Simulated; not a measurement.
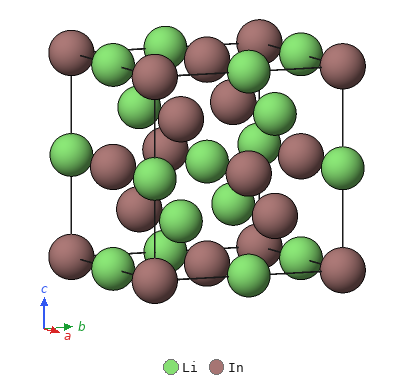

This spheres-only model is shown slightly off an axis. One conventional unit cell is outlined, and atoms on its boundary appear in each equivalent place.

LiIn, space group Fd-3m (No. 227), a = 6.899 Å, b = 6.899 Å, c = 6.899 Å, α = 90.00°, β = 90.00°, γ = 90.00°. The initial geometry was a structure as deposited in the Crystallography Open Database. Earlier steps of the study may have refined or changed the cell and positions. The program was used for an electronic-structure calculation on it.

This one geometry was computed with an electronic-structure code (DFT, plane waves, PAW) at four levels of theory: r2SCAN, PBE with spin-orbit coupling, LDA and PBE.

Question: Which level gives the highest pressure at this volume, and what does that say about its equilibrium volume?

Answer: Highest: PBE with spin-orbit coupling (-0.1 GPa) and PBE (0.0 GPa), which points to the largest equilibrium volume. Lowest, with the smallest volume: LDA (-3.5 GPa). Levels within 0.5 GPa of each other can't be told apart.

Question: How does the band gap change with the level of theory?

Answer: All levels give a metal.

Question: Collect the results in a table.

Answer:
| level | cutoff (eV) | k-mesh of the run's cell | gap (eV) | pressure (GPa) |
| --- | --- | --- | --- | --- |
| r2SCAN | 500 | 12×12×12 | metal | -1.1 |
| PBE with spin-orbit coupling | 420 | 12×12×12 | metal | -0.1 |
| LDA | 420 | 12×12×12 | metal | -3.5 |
| PBE | 420 | 12×12×12 | metal | 0.0 |

Gaps are taken on the k-mesh or band path of each run.

Wall times with 4 atoms in the input: LDA single point, 59 s; PBE single point, 63 s; r2SCAN single point, 90 s; PBE single point with spin-orbit coupling, 1.7 min. They ran on one thread (processor not recorded). Launch command: `dft run input.yaml --threads 1 --pin off --max-ram 2560MiB --backend cpu --events-out ev --progress --plain --runs-dir out`. The times give a sense of scale, and aren't a controlled comparison. The program was a development build.
